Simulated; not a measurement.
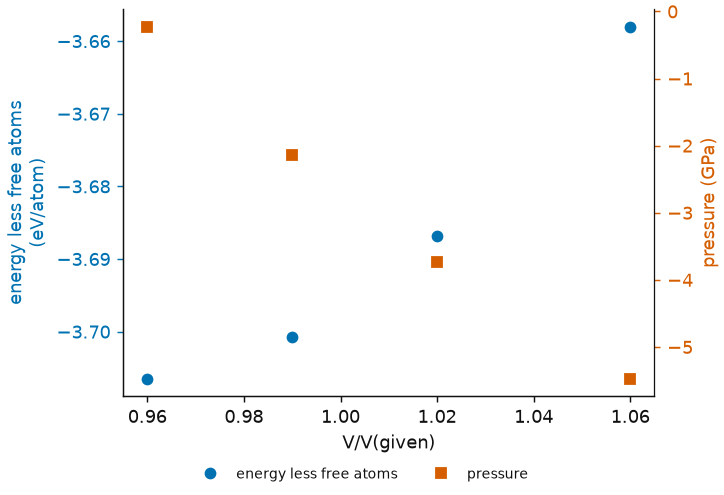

Caption: Energy less free atoms and pressure against V/V(given) for CdS, space group P6_3mc (No. 186).

V(given) is 24.98 Å³/atom.

The energy less free atoms rises from −3.7065 eV/atom at V/V(given) 0.96 to −3.6580 eV/atom at 1.06. The pressure falls from −0.226 GPa at V/V(given) 0.96 to −5.475 GPa at 1.06.

How it was computed, with an electronic-structure code: periodic Kohn-Sham DFT of a crystal at fixed atoms, scaled to the stated factor times the given cell; pressure positive in compression, energy less spherical unpolarised free atoms. Level: LDA.

```json
{"setting": "method", "value": "all-electron LAPW"}
{"setting": "relativity", "value": "scalar"}
{"setting": "k mesh", "value": "8×8×4"}
{"setting": "occupations", "value": "Fermi–Dirac"}
{"setting": "smearing width", "value": "0.02 eV"}
{"setting": "basis error target", "value": "1 (meV/atom)"}
{"setting": "nucleus", "value": "Gaussian"}
```

Cell as given: a = 4.135 Å, b = 4.135 Å, c = 6.749 Å, α = 90.00°, β = 90.00°, γ = 120.00°; 4 atoms.

Caveats: the volumes run don't bracket the minimum of the energy, so any equilibrium value is extrapolated; the atomic fractions, and in a volume scan the shape, are frozen while scaling, which makes layered, chain and framework solids too stiff.

Timing: 4 timed runs behind this (inputs of 4 atoms) needed 75 to 77 s of wall time each, on one thread of Arm Neoverse V1. Launch command: `dft run input.yaml --threads 1 --pin off --max-ram 4096MiB --backend cpu --events-out ev --progress --plain --runs-dir out`. The hosts were shared, and the program was a development build.
